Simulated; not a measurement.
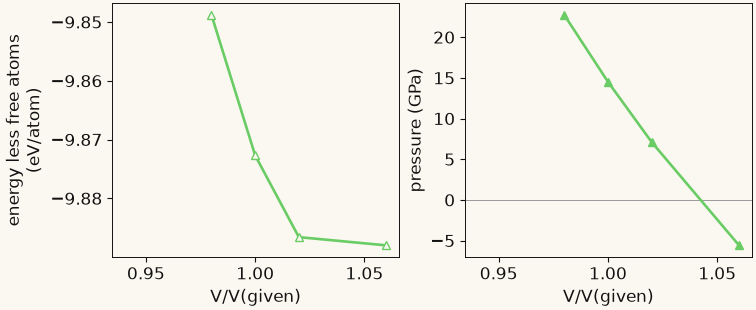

Plotted: energy less free atoms and pressure against V/V(given) for TaN, space group Fm-3m (No. 225).

Structure:
```cif
data_structure
_symmetry_space_group_name_H-M 'P 1'
_symmetry_Int_Tables_number 1
_cell_length_a 3.0816
_cell_length_b 3.0816
_cell_length_c 3.0816
_cell_angle_alpha 60.000
_cell_angle_beta 60.000
_cell_angle_gamma 60.000
_cell_volume 20.69
loop_
_atom_site_label
_atom_site_type_symbol
_atom_site_fract_x
_atom_site_fract_y
_atom_site_fract_z
_atom_site_occupancy
Ta1 Ta 0.50000 0.50000 0.50000 1
N1 N 0.00000 0.00000 0.00000 1
```

Computed with an electronic-structure code: periodic Kohn-Sham DFT of a crystal at fixed atoms, scaled to the stated factor times the given cell; pressure positive in compression, energy less spherical unpolarised free atoms. Level: PBE.

- method: all-electron LAPW
- relativity: scalar
- k mesh: 9×9×9
- occupations: Fermi–Dirac
- smearing width: 0.02 eV
- basis error target: 0.5 (meV/atom)
- nucleus: Gaussian

V(given) is 10.35 Å³/atom.

The point at V/V(given) 0.941 is left out of the plot. What does the calculation give there?

| V/V(given) | energy less free atoms (eV/atom) | pressure (GPa) |
| --- | --- | --- |
| 0.941 | −9.7674 | 41.7 |

Caveats: no spin-orbit coupling on heavy atoms.

Run times: 5 timed runs behind this (inputs of 2 atoms) took 11 to 23 s of wall time each (median 13 s), on one thread of Intel Xeon Platinum 8259CL (Skylake/Cascade Lake). Launch command: `dft run input.yaml --threads 1 --pin off --max-ram 2048MiB --backend cpu --events-out ev --progress --plain --runs-dir out`. The hosts were shared, and the program was a development build.
